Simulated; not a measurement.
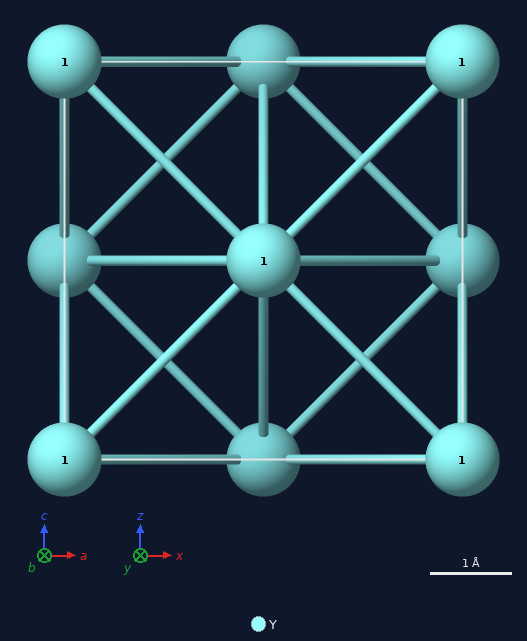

Energy scan for a crystal of Y (Fm-3m), in which the ratio of the cell's length along z to its lengths across, counted as 1 for the reference, is changed at fixed volume (a tetragonal or Bain path), with the atoms kept at their fractional coordinates. x, y and z are the Cartesian axes of the input. The picture shows the reference cell. The picture is a ball-and-stick view of the conventional cell (4 times the calculation's cell), seen along the b axis. Lengths and directions refer to the drawn axes.

The calculation used an electronic-structure code, DFT PBEsol, scalar-relativistic, plane waves, PAW. Settings: plane-wave cutoff 420 eV; k-point mesh 18 × 18 × 18; occupations gaussian; smearing width 0.15 eV; no spin polarisation. Energies (free energies at the smearing named) are counted from the cell as listed in its source, which wasn't relaxed.

The input:
```yaml
crystal:
  lattice:
    - [0.0, 2.485, 2.485]
    - [2.485, 0.0, 2.485]
    - [2.485, 2.485, 0.0]
  atoms:
    - { symbol: "Y", position: [0.0, 0.0, 0.0] }
basis:
  ecutwfc: 420
kpoints:
  mp_grid: { grid: [18, 18, 18] }
hamiltonian:
  xc: pbesol
scf:
  occupations: { method: gaussian, width: 0.15 }
output:
  forces: true
  stress: true
  eigenvalues: true
```

> Predict the energy profile (the relative ratio: 0.650, 0.707, 0.780, 0.850, 0.920, 0.960, 1.000, 1.050, 1.100, 1.200, 1.300, 1.414, 1.500).

```tsv
axial ratio over its reference value	ΔE (meV/atom)
0.650	99
0.707	106
0.780	81
0.850	41
0.920	12
0.960	3
1.000	0
1.050	5
1.100	19
1.200	72
1.300	153
1.414	282
1.500	398
```

The lowest computed point lies at the relative ratio 1.00 (0 meV/atom). The distortion takes the space group from Fm-3m to I4/mmm, except for Im-3m at 0.707. At the relative ratio 1.50 the cell of the drawing goes a 4.970 → 4.342 Å, b 4.970 → 4.342 Å, c 4.970 → 6.513 Å.

Timing: 12 of the runs behind this (PBEsol single point) took 4.3 to 7.7 s of wall time each (median 7.5 s), on one thread of Arm Neoverse V1. Launch command: `dft run input.yaml --threads 1 --pin off --max-ram 2560MiB --backend cpu --events-out ev --progress --plain --runs-dir out`. The hosts were shared with other jobs. The program was a development build.
